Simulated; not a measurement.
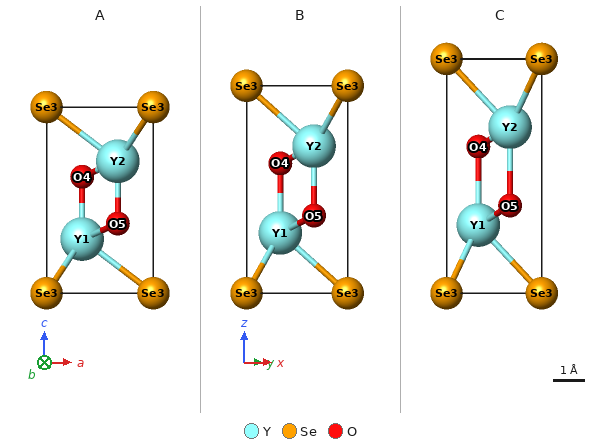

A scan of crystalline Y₂SeO₂ (P-3m1) along one coordinate. x, y and z are the Cartesian axes of the input. Style: ball-and-stick. Shown: the cell of the calculation, along the b axis.

Method: DFT LDA, scalar-relativistic, plane waves, PAW. Settings: plane-wave cutoff 420 eV; k-point mesh 9 × 9 × 6; occupations gaussian; smearing width 0.05 eV; no spin polarisation. Energies (free energies at the smearing named) are counted from the cell as listed in its source, which wasn't relaxed.

> Which coordinate changes from frame to frame?

The ratio of the cell's length along z to its lengths across, counted as 1 for the reference, is changed at fixed volume (a c/a path), with the atoms kept at their fractional coordinates. In the frames the relative ratio is 0.85 (A), 1.00 (B), 1.20 (C). Their energies are 118.8 meV/atom, 0.0 meV/atom, 154.7 meV/atom.

Time and hardware: 7 of the runs behind this (LDA single point; inputs of 5 atoms) needed 15 to 22 s of wall time each (median 17 s), on one thread of Arm Neoverse N1. The hosts were shared, and the program was a development build.
